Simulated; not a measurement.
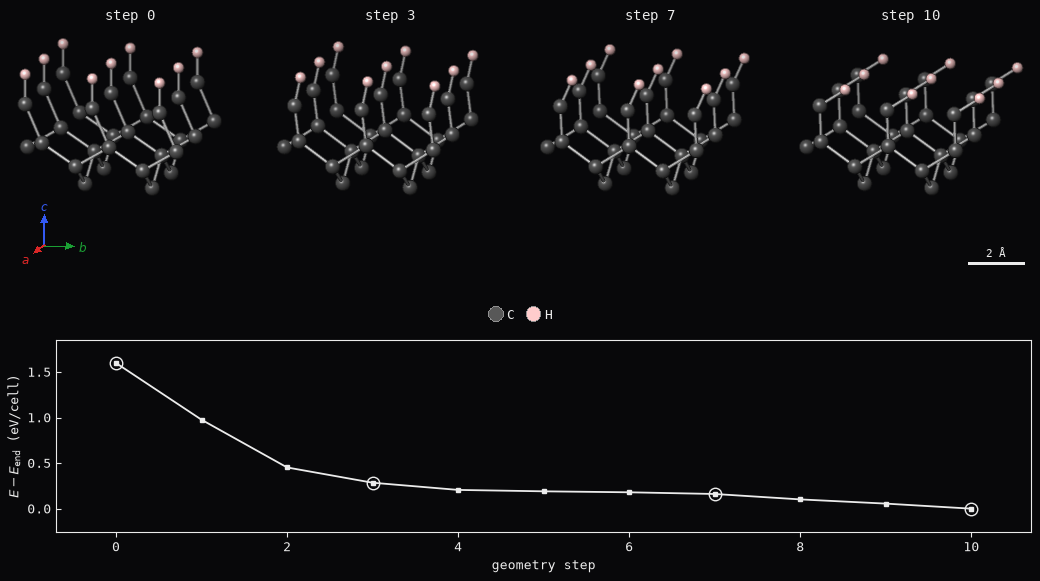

Frames of a constrained relaxation of a slab of composition HC11 (cut from the Fd-3m phase), marked on the history of the run. The picture is a ball-and-stick view of the atoms within 5.0 Å of the atom that moves most (axes of the 3 × 3 repeat of the cell, outlined in the plane, without the vacuum), seen slightly off an axis.

Case: CH put at a bridge C-C site. The slab is the (1 0 0) face of C with CH on it. 5 atoms are held fixed.

Level of theory: DFT PBEsol, scalar-relativistic, plane waves, PAW. (plane-wave cutoff 420 eV; k-point mesh 11 × 11 × 1; occupations gaussian; smearing width 0.05 eV; collinear spin; dipole correction; atoms relaxed in a fixed cell; force threshold 0.03 eV/Å; at most 70 steps)

Describe the path.

The run was cut off at its time limit before the relaxation converged, so the last structure is only a point on the way. The atom that moves furthest is the H atom (1.57 Å at 72° to the normal (−c side)). By element the largest moves are H 1.57 Å, C 0.55 Å. The cell stays as it was. Some distances before and after: C–C 1.534 → 1.334 Å, C–H 1.100 → 1.145 Å, C–C 1.481 → 1.513 Å, C–C 1.559 → 1.553 Å. Bond angles that change, for instance: C–C–H 155.8° → 122.3°, C–C–C 97.8° → 121.7°, C–C–C 146.1° → 125.5°. Over 10 geometry steps the energy falls by 1.598 eV per cell of the calculation. The largest force component left free by the constraints goes from 3.8 to 0.24 eV/Å. The program noted that the starting moments weren't kept. From step 0 to 3: the H atom moves most (0.58 Å), energy −1.313 eV per cell of the calculation. From step 3 to 7: the H atom moves most (0.44 Å), energy −0.123 eV per cell of the calculation. From step 7 to 10: the H atom moves most (0.58 Å), energy −0.161 eV per cell of the calculation.

Limits of the set-up: the periodic images lie only 2.5 Å apart, so the values are limited by the cell's size.

Cost: the PBEsol relaxation behind this (12 atoms in its input) was stopped at its time limit after 20 min of wall time on one thread of Intel Xeon Platinum 8259CL (Skylake/Cascade Lake), with a peak memory of 0.64 GiB. Command: `dft run input.yaml --threads 1 --pin off --max-ram 2560MiB --backend cpu --events-out ev --progress --plain --runs-dir out`. The host was shared with other jobs. The program was a development build.
